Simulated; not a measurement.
Consider GeSb₂Te₄.

Input file:

```
crystal:
  lattice:
    - [2.1627800661, 1.2486816534, 13.1552326131]
    - [-2.1627800661, 1.2486816534, 13.1552326131]
    - [0.0, -2.4973633067, 13.1552326131]
  atoms:
    - { symbol: Ge, position: [0.0, 0.0, 0.0] }
    - { symbol: Sb, position: [0.1407929461, 0.1407929461, 0.1407929461] }
    - { symbol: Sb, position: [0.8592070539, 0.8592070539, 0.8592070539] }
    - { symbol: Te, position: [0.4300142412, 0.4300142412, 0.4300142412] }
    - { symbol: Te, position: [0.5699857588, 0.5699857588, 0.5699857588] }
    - { symbol: Te, position: [0.2917905363, 0.2917905363, 0.2917905363] }
    - { symbol: Te, position: [0.7082094637, 0.7082094637, 0.7082094637] }
basis:
  ecutwfc: 420
kpoints:
  mp_grid: { grid: [12, 12, 12] }
hamiltonian:
  xc: pbe
scf:
  occupations: { method: gaussian, width: 0.15 }
output:
  forces: true
  stress: true
  eigenvalues: true
  write_density: true
  write_potential: true
  elf: true
  volumetric_format: npy
```

Run with:

```sh
dft run input.yaml --threads 2 --pin off --max-ram 5120MiB --backend cpu --events-out ev --progress --plain --runs-dir out
```

Below, planes, directions and counts refer to the conventional cell (a = 4.33 Å, b = 4.33 Å, c = 39.47 Å, α = 90.00°, β = 90.00°, γ = 120.00°).

Space group R-3m; a cell that goes back to a database of computed crystals (as listed there, or changed since), not necessarily the ambient phase.

Method: DFT PBE, scalar-relativistic, plane waves, PAW.

Question: Predict the valence pseudo-density and electron localisation function between the atoms.

Answer: Ge–Te (2.99 Å): the density is about 0.27 e/Å³ at the midpoint; the ELF peaks at about 0.65 in the valence shell of Te, 1.3 Å from its nucleus, and is about 0.55 at the midpoint.
Sb–Te (3.04 Å): the density is about 0.29 e/Å³ at the midpoint; the ELF peaks at about 0.65 between the atoms.

Question: Does the calculation give a band gap?

Answer: It is gapless in this calculation (a metal or semimetal).

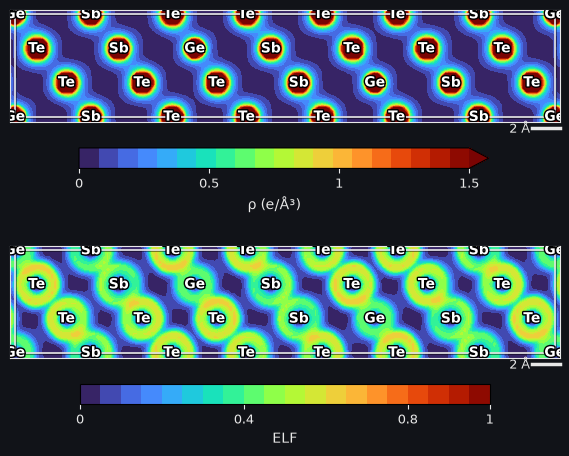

Computed valence pseudo-density and electron localisation function on the (110) plane of the conventional cell, in this order. 

In a PAW calculation such maps are meaningful between the atoms, not at the nuclei.

Time and hardware: the PBE single point behind this (7 atoms in its input) needed 1.8 min of wall time on 2 threads of virtual AMD Turin (Zen 5), with a peak memory of 1.8 GiB. The host was shared, so the time is rough. The program was a development build.
